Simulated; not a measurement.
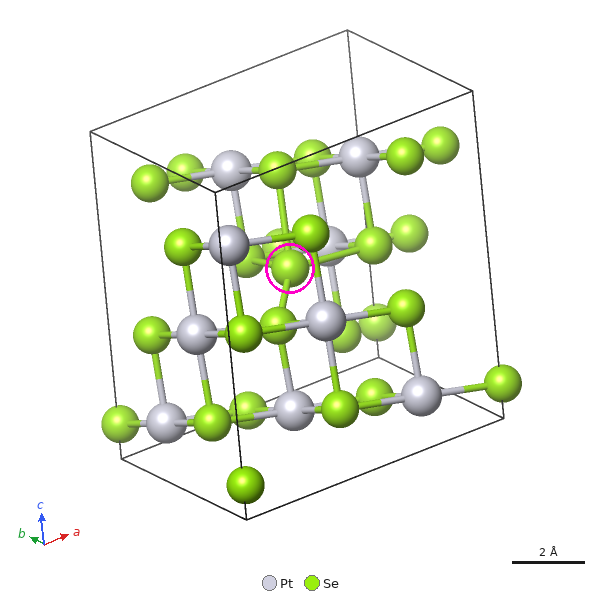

The image is a ball-and-stick drawing of a crystal, viewed slightly off an axis. The wireframe shows the supercell. The host is PtSe2, in a cell of 27 sites, and the cell carries a charge of -1. A ring marks the defect's site.

> Name the defect and give its surroundings.

An interstitial selenium atom. It is bonded to four Se at about 2.3 to 2.8 Å.

Setup: unnamed code, DFT PBE, scalar-relativistic, plane waves, PAW; a 420 eV plane-wave basis, a 2×2×2 grid in reciprocal space, Gaussian smearing of 0.01 eV, collinear spins.

> Does the defect carry a magnetic moment?

Yes, a net moment of 1.0 μB per cell in this solution.

The atoms were relaxed in the host's cell with DFT PBE, scalar-relativistic, plane waves, PAW.

Timing: the PBE relaxation behind this (28 atoms in its input) took 7 min of wall time on 4 threads of Arm Neoverse V2, with a peak memory of 4.1 GiB. The machine was shared, and the program was a development build.
